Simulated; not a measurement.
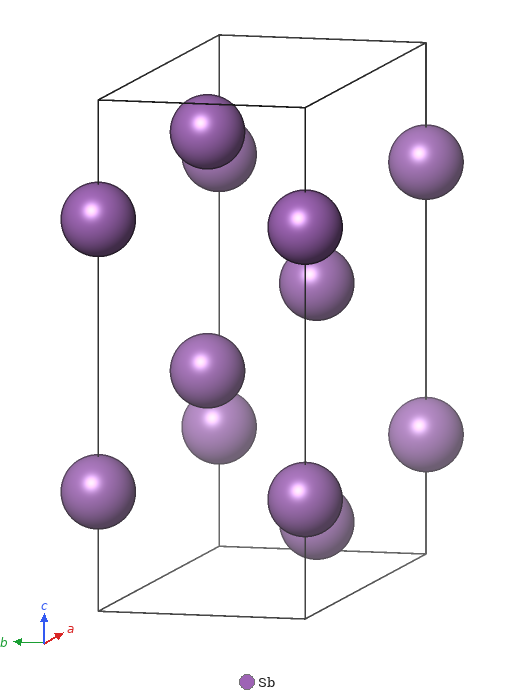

A spheres-only picture of a crystal structure, seen from a general direction. One conventional unit cell is framed, with atoms on its boundary repeated.

### How many atoms belong to the cell?

6 (antimony), counting shared atoms by their share.

### Name the space group.

R-3m (No. 166), with Sb on 6c.

### Name the structure type.

Α-arsenic (A7) type.

Its origin is a measured structure from the Crystallography Open Database. The cell was then strained or its atoms displaced on purpose. An electronic-structure calculation with the program was run on it.

At this level of theory the cell isn't at rest (compressed, at 6 GPa), so its distances can differ from those at equilibrium, the more so the softer the solid.

The run behind this (2 atoms in its input) took 3 s (wall time) on one thread of Intel Xeon 6975P-C (Granite Rapids), with a peak memory of 0.45 GiB. The host was shared, and the program was a development build.
